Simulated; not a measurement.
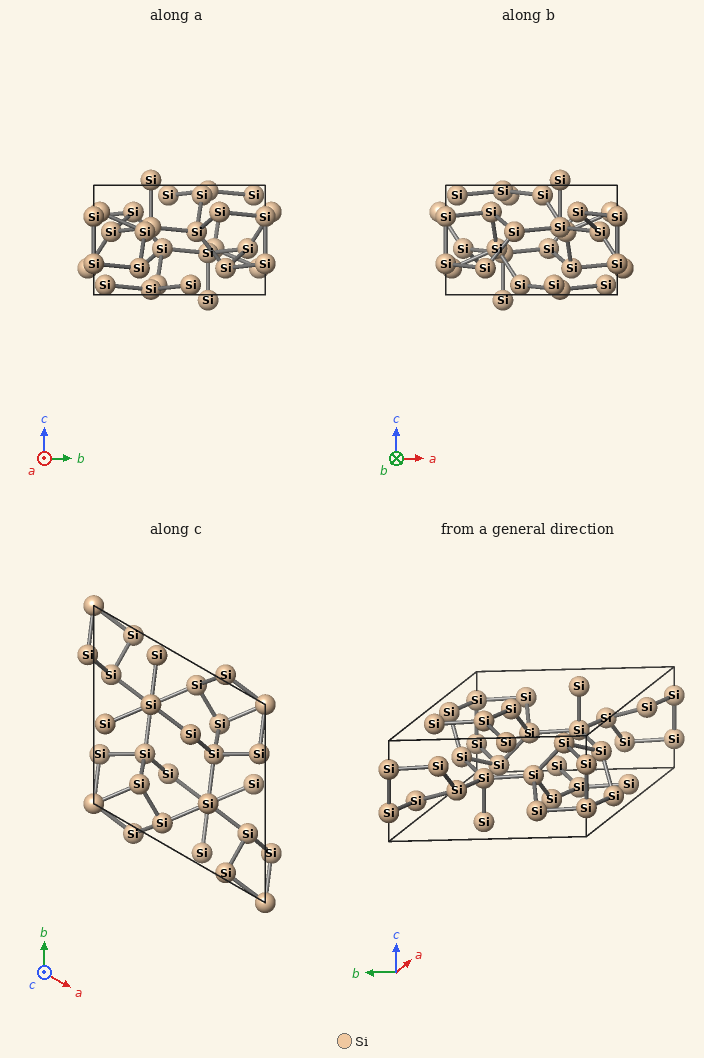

Shown here is a ball-and-stick view of the crystal, taken along the a axis, along the b axis, along the c axis and from a general direction. The edges of the conventional unit cell are marked.

Sticks mark Si–Si up to 2.58 Å (cut-off distances).

Question: How many atoms does the cell contain?

Answer: 24 (silicon), counting shared atoms by their share.

Question: Lattice type?

Answer: Rhombohedral (trigonal R) lattice; the crystal system is trigonal.

Question: Which atoms are bonded to Si?

Answer: Each Si has four Si.

Question: What is the topology of the bonding, in broad terms?

Answer: The bonds build a three-dimensional framework.

The structure comes from a structure listed in the Materials Project. The cell was then strained or its atoms displaced on purpose. An electronic-structure calculation with the program was run on it.

At this level of theory the run's own cell isn't at rest (force components up to 0.8 eV/Å), so its distances can differ from those at equilibrium, the more so the softer the solid.

The LDA single point behind this (8 atoms in its input) took 15 s of wall time on 2 threads of virtual AMD Turin (Zen 5), with a peak memory of 0.97 GiB. Command: `dft run input.yaml --threads 2 --pin off --max-ram 5120MiB --backend cpu --events-out ev --progress --plain --runs-dir out`. The host was shared with other jobs. The program was a development build.
